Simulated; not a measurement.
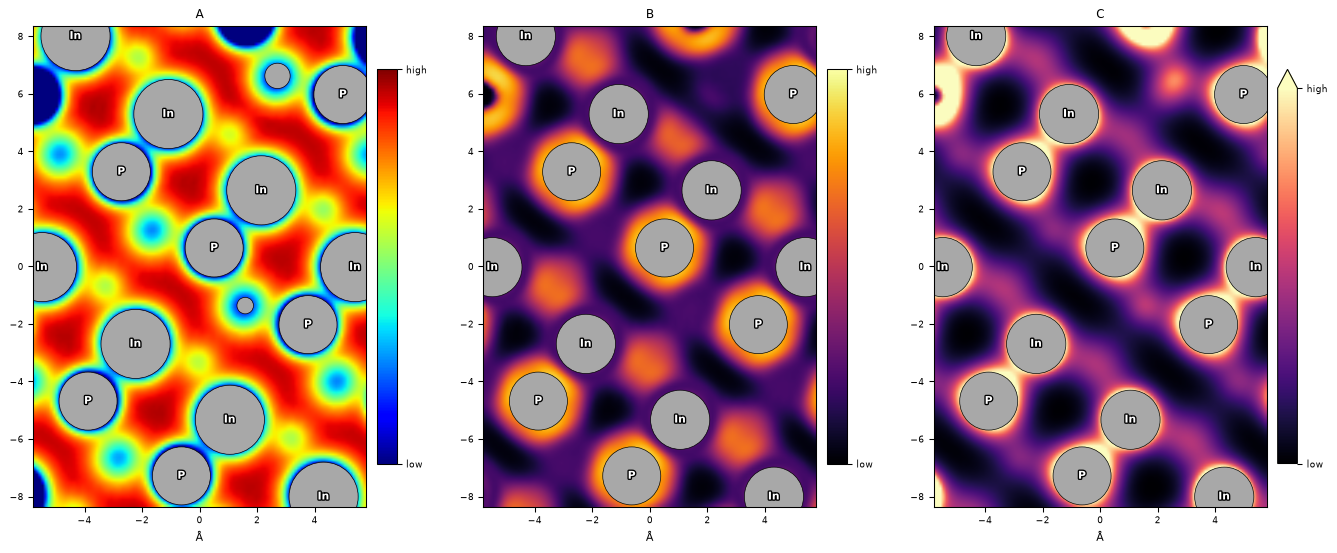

In$_{24}$P$_{24}$N (cell with a defect): 3 fields on the (11̄0) plane of the calculation cell, with unlabelled colour scales. Grey discs cover the atomic cores.

Spin-polarised.

All numbers below come from DFT PBE, scalar-relativistic, plane waves, PAW.

Which field does each panel show? The fields are: electron localisation function, electrostatic potential energy of an electron and valence pseudo-density.

Answer. Panel A: electrostatic potential energy of an electron (low next to the atoms, rising into the space between them). Panel B: electron localisation function. Panel C: valence pseudo-density. From the grid: In–P (2.58 Å): the density is about 0.42 e/Å³ at the midpoint; the ELF peaks at about 0.90 in the valence shell of P, 0.9 Å from its nucleus, and is about 0.55 at the midpoint.

Timing: the PBE relaxation behind this (49 atoms in its input) took 21 min of wall time on 4 threads of Intel Xeon at 2.5 GHz (Skylake/Cascade Lake), with a peak memory of 6.9 GiB. The host was shared, and the program was a development build.
